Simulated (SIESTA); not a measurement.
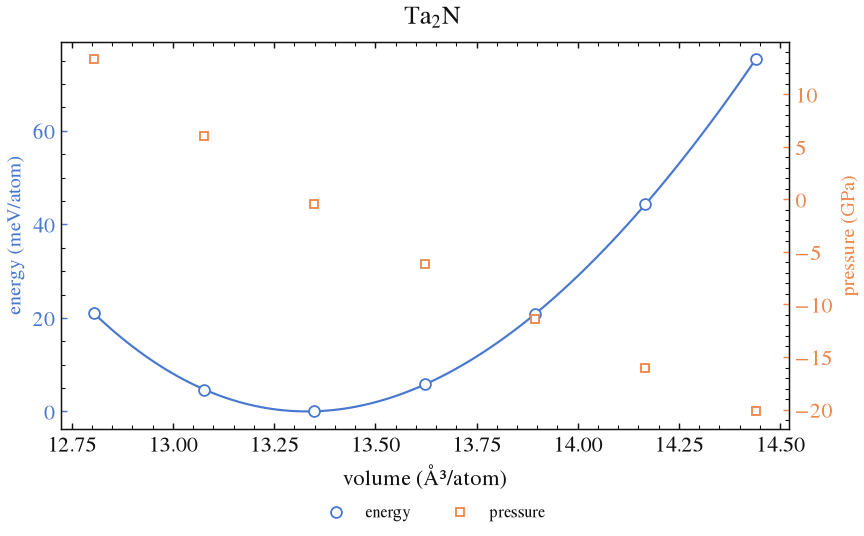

Method: DFT in numerical atomic orbitals with pseudopotentials, no spin polarisation; energies at scaled volumes of the given cell, shape and fractions fixed, counted from the fit's minimum, third-order Birch-Murnaghan fit (SIESTA 5.4.2). Level: PBEsol.

- k mesh: 10×10×6
- occupations: Fermi–Dirac
- smearing width: 0.05 eV
- potentials: PseudoDojo 0.4 standard, converted to PSML, two zetas on semicore shells
- program settings: basis DZP, mesh cutoff 800 Ry

Cell as given: a = 3.113 Å, b = 3.113 Å, c = 4.870 Å, α = 90.00°, β = 90.00°, γ = 120.00°; 3 atoms.

Energy and pressure against volume for Ta₂N, space group P-3m1 (No. 164).

A third-order Birch–Murnaghan fit gives V0 = 13.33 Å³/atom, B0 = 301 GPa and B′ = 4.3. The energy is 20.99 meV/atom at volume 12.80 Å³/atom and 75.25 meV/atom at 14.44 Å³/atom; the lowest computed point is at volume 13.35 Å³/atom (0.05 meV/atom), in a single well. The pressure falls from 13.32 GPa at volume 12.80 Å³/atom to −20.18 GPa at 14.44 Å³/atom, and changes sign near 13.33 Å³/atom.

Note: mulliken charges of long orbitals; short basis over semicore shells; the atomic fractions, and in a volume scan the shape, are frozen while scaling, which makes layered, chain and framework solids too stiff.

Time and hardware: the PBEsol equation of state behind this (3 atoms in its input) needed 8.7 min on one thread of Intel Xeon 6975P-C (Granite Rapids). The host was shared with other jobs, which can slow a run.
